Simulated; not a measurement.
# Energy of TaN along a strain of the cell

System: TaN (6 atoms in the cell).
Method: DFT, LDA, all-electron LAPW, scalar-relativistic, no spin polarisation.

The 6 runs differ only in the geometry, by a strain of the cell at fixed fractional positions. Against run 4, the strain is εxx = η and εyy = η. The structure derives from an entry of the Crystallography Open Database.

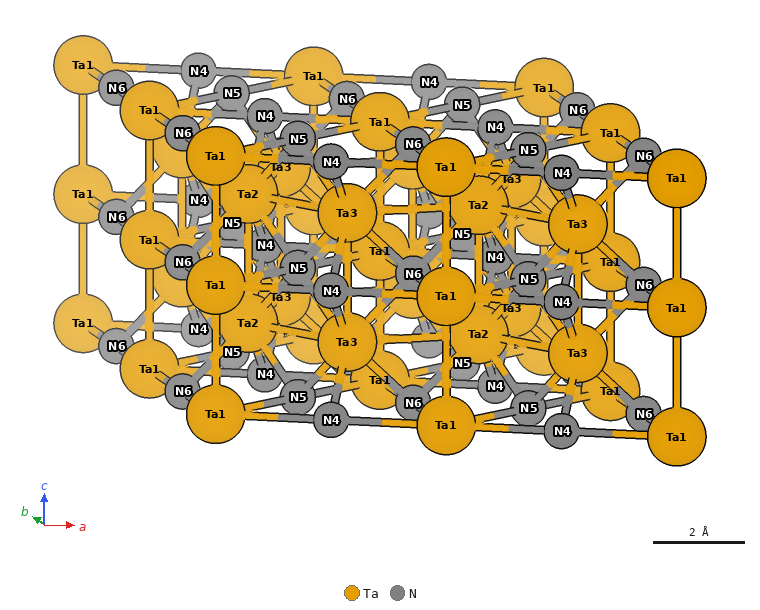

Figure 1. The structure of run 4 (ball-and-stick view of the cell of the calculation, repeated 2 × 2 × 2, seen slightly off an axis; atoms are numbered from 1 in the order of the input).

## Input of run 4
```yaml
crystal:
  lattice:
    - [5.2368492484, 0.0, 0.0]
    - [-2.6184246242, 4.5352444848, 0.0]
    - [0.0, 0.0, 2.908]
  atoms:
    - { symbol: Ta, position: [0.0, 0.0, 0.0] }
    - { symbol: Ta, position: [0.3333333333, 0.6666666667, 0.5] }
    - { symbol: Ta, position: [0.6666666667, 0.3333333333, 0.5] }
    - { symbol: "N", position: [0.5, 0.0, 0.0] }
    - { symbol: "N", position: [0.5, 0.5, 0.0] }
    - { symbol: "N", position: [0.0, 0.5, 0.0] }
kpoints:
  mp_grid: { grid: [5, 5, 8] }
  band_path:
    path:
      - [0.0, 0.0, 0.0]
      - [0.5, 0.0, 0.0]
      - [0.3333333333, 0.3333333333, 0.0]
      - [0.0, 0.0, 0.0]
      - [0.0, 0.0, 0.5]
      - [0.5, 0.0, 0.5]
      - [0.3333333333, 0.3333333333, 0.5]
      - [0.0, 0.0, 0.5]
      - [0.5, 0.0, 0.5]
    npoints: 5
scf:
  occupations: { method: fermi_dirac, width: 0.03 }
hamiltonian:
  xc: lda
  pseudopotentials: { kind: all_electron, lapw: { basis_error: 0.0005 } }
output:
  forces: true
  stress: true
  eigenvalues: true
```

Command:
```bash
dft run input.yaml --threads 2 --pin off --max-ram 8192MiB --backend cpu --events-out ev --progress --plain --runs-dir out
```

Lattice vectors (Å) and fractional positions of run 4:
```
   5.236849    0.000000    0.000000
  -2.618425    4.535244    0.000000
   0.000000    0.000000    2.908000
Ta  0.000000  0.000000  0.000000
Ta  0.333333  0.666667  0.500000
Ta  0.666667  0.333333  0.500000
N   0.500000  0.000000  0.000000
N   0.500000  0.500000  0.000000
N   0.000000  0.500000  0.000000
```

Run 2 differs from it as follows:
```diff
-    - [5.2368492484, 0.0, 0.0]
-    - [-2.6184246242, 4.5352444848, 0.0]
+    - [5.0812992707, 0.0, 0.0]
+    - [-2.5406496353, 4.4005342526, 0.0]
```

## Results, with one run withheld

| run | strain parameter η (%) | free energy per atom, from the lowest run given (meV) | pressure (GPa) |
| --- | --- | --- | --- |
| 1 | −3.9604 | 26.80 | 14.36 |
| 2 | −2.9703 | ? | ? |
| 3 | −1.9802 | 0.00 | 1.03 |
| 4 | 0.0000 | 10.72 | −10.03 |
| 5 | 0.9901 | 28.46 | −14.80 |
| 6 | 1.9802 | 53.74 | −19.11 |

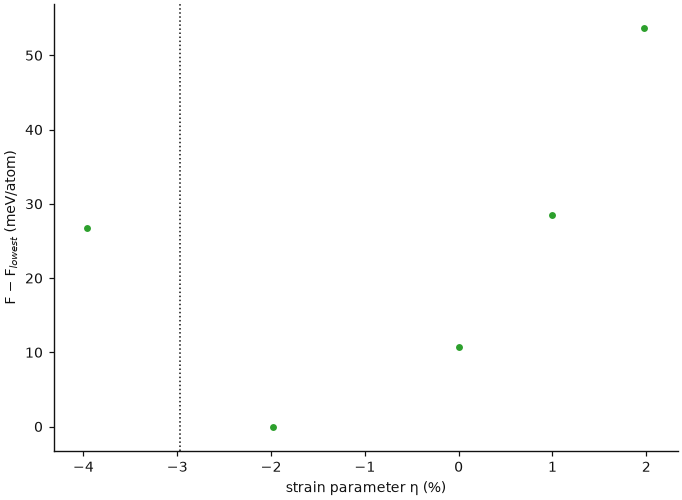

Figure 2. Free energy per atom of the runs given; the dotted line marks run 2.

Fit the runs given and predict run 2.

A cubic polynomial in the coordinate, fitted to the 5 runs given, misses them by at most 0.03 meV per atom. With x = η + 0.5941, it reads F = 3.8577 + 8.9777 x + 4.3213 x² − 0.10992 x³ (meV per atom). At run 2 it gives 8.40 meV per atom, and the run itself gives 8.33. The fit has its minimum at η = −1.5947 %.

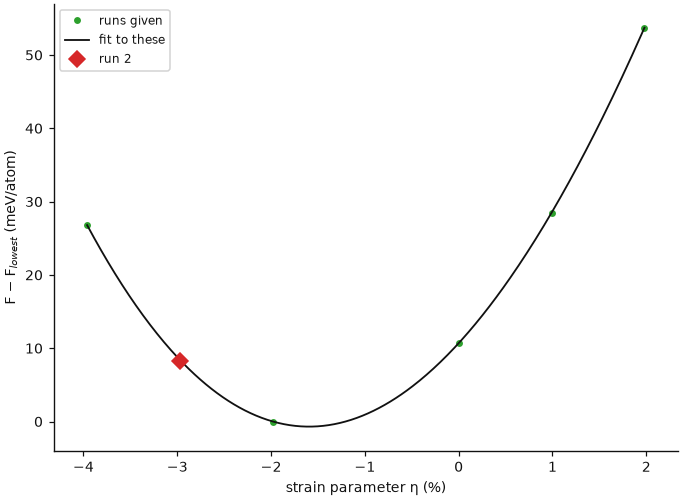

Figure 3. The fit and the withheld run.

## Output, shortened to warnings, some set-up lines, iterations and results (run 2)
```
Basis set: ecut = 447.1524095980657 eV, 1349 PW (Γ), exchange–correlation at level 2
Symmetry: 24 space group operations
k-points: 25 of 200
Initial density: superposition of atomic densities (chi_scale 0.1, normalization cell, long waves kept (reshape's long-wave potential 0.02 eV rms))
[...]
SCF iter   1: F=—  HF=-1277411.461635 eV  |F-HF|=—  |Δ(HF+E_count)|=         —  Δρ=1.51e-1  dr2=1.83e1  ethr=1.18e-2  ⟨swp⟩=2.0  Hψ=14484  notcnv=0
SCF iter   2: F=—  HF=-1277405.186129 eV  |F-HF|=—  |Δ(HF+E_count)|=    6.28e0  Δρ=3.16e-2  dr2=4.86e-1  ethr=3.12e-4  ⟨swp⟩=2.0  Hψ=11847  notcnv=0
SCF iter   3: F=—  HF=-1277404.757458 eV  |F-HF|=—  |Δ(HF+E_count)|=   4.29e-1  Δρ=2.81e-2  dr2=6.02e-1  ethr=3.11e-4  ⟨swp⟩=3.0  Hψ=7529  notcnv=0
SCF iter   4: F=—  HF=-1277404.690075 eV  |F-HF|=—  |Δ(HF+E_count)|=         —  Δρ=7.46e-3  dr2=5.77e-2  ethr=3.11e-4  ⟨swp⟩=2.0  Hψ=7169  notcnv=0
SCF iter   5: F=—  HF=-1277404.605779 eV  |F-HF|=—  |Δ(HF+E_count)|=   8.43e-2  Δρ=3.27e-3  dr2=7.31e-3  ethr=3.70e-5  ⟨swp⟩=2.0  Hψ=7302  notcnv=0
SCF iter   6: F=—  HF=-1277404.604755 eV  |F-HF|=—  |Δ(HF+E_count)|=   1.02e-3  Δρ=1.18e-3  dr2=1.19e-3  ethr=4.69e-6  ⟨swp⟩=2.0  Hψ=7030  notcnv=0
SCF iter   7: F=—  HF=-1277404.603104 eV  |F-HF|=—  |Δ(HF+E_count)|=   1.65e-3  Δρ=8.89e-4  dr2=9.00e-4  ethr=7.60e-7  ⟨swp⟩=2.0  Hψ=7028  notcnv=0
SCF iter   8: F=—  HF=-1277404.602875 eV  |F-HF|=—  |Δ(HF+E_count)|=   2.30e-4  Δρ=3.80e-4  dr2=1.23e-4  ethr=5.77e-7  ⟨swp⟩=2.0  Hψ=7028  notcnv=0
SCF iter   9: F=—  HF=-1277404.602849 eV  |F-HF|=—  |Δ(HF+E_count)|=   2.58e-5  Δρ=1.89e-4  dr2=2.33e-5  ethr=7.91e-8  ⟨swp⟩=2.0  Hψ=7028  notcnv=0
SCF iter  10: F=—  HF=-1277404.602841 eV  |F-HF|=—  |Δ(HF+E_count)|=   7.98e-6  Δρ=3.42e-5  dr2=7.21e-7  ethr=1.49e-8  ⟨swp⟩=2.0  Hψ=7028  notcnv=0
SCF iter  11: F=—  HF=-1277404.602841 eV  |F-HF|=—  |Δ(HF+E_count)|=   7.96e-8  Δρ=1.73e-5  dr2=2.58e-7  ethr=4.62e-10  ⟨swp⟩=2.0  Hψ=7029  notcnv=0
SCF iter  12: F=-1277404.602841 eV  HF=-1277404.602841 eV  |F-HF|=5.36e-9  |Δ(HF+E_count)|=   9.48e-8  Δρ=3.01e-6  dr2=6.42e-9  ethr=1.65e-10  ⟨swp⟩=2.0  Hψ=7029  notcnv=0
SCF 1 converged in 12 iterations: F = -1277404.602841 eV  dr2 = 6.42e-9
NSCF: frozen V_eff on 41 k-points
SCF converged after 12 iterations
Free energy (F): -1277404.602841 eV
Harris-Foulkes:  -1277404.602841 eV  (|F-HF|=5.36e-9)
Internal energy: -1277404.601739 eV  (E = F + TS)
E sigma→0 (E₀):  -1277404.602290 eV
Entropy (-TS):   -0.001102 eV (-0.184 meV/atom)
Fermi energy:    25.357441 eV
--- Per-component energies (eV) ---
  E_band       = -17276.536996
  E_kinetic    = 1425028.160963
  E_xc         = -25654.195938
  E_electrostatic = -2676778.566764  (all electrons and nuclei)
  E_smearing   = -0.001102  (= −TS)
  E_closure    = 0.000000  (closes the sum)
  E_atoms      = -1277339.245726  (free atoms, spherical and without spin; not in F)
  Σ components = -1277404.602841   (vs F -1277404.602841, Δ=0.00e0)
  Basis errors (estimates in eV, not in F): energy 2.0e-4 per atom: plane waves 1.8e-4 (1.0e-4 summed), levels above the bands 5.4e-159, relativity 1.4e-8, radial functions 2.1e-5, core shells 1.0e-10; eigenvalues (radial functions only) 1.5e-6; not estimated: angular momenta, meshes, grids; target …
--- Forces (eV/Å), atoms counted from 1 ---
  atom   1  Ta     0.00000000    -0.00000000     0.00000000
  atom   2  Ta    -0.00000000    -0.00000000    -0.00000000
  atom   3  Ta     0.00000000     0.00000000     0.00000000
  atom   4  N      0.00000000     0.00000000     0.00000000
  atom   5  N      0.00000000    -0.00000000    -0.00000000
  atom   6  N      0.00000000     0.00000000    -0.00000000
  max |Σ_I F_I| component: 2.78e-17 eV/Å
--- Stress (GPa, compression-positive) ---
        9.614080       0.000000      -0.000000
        0.000000       9.614080       0.000000
       -0.000000       0.000000       2.914491
  P = ⅓ Tr σ = 7.3809 GPa (73.809 kbar)
```

Notes: Spin–orbit coupling is left out, which matters for Ta.

Cost: 6 timed runs behind this (inputs of 6 atoms) took 98 s to 1.7 min of wall time each (median 99 s), on 2 threads of Arm Neoverse V1. The hosts were shared, and the program was a development build.
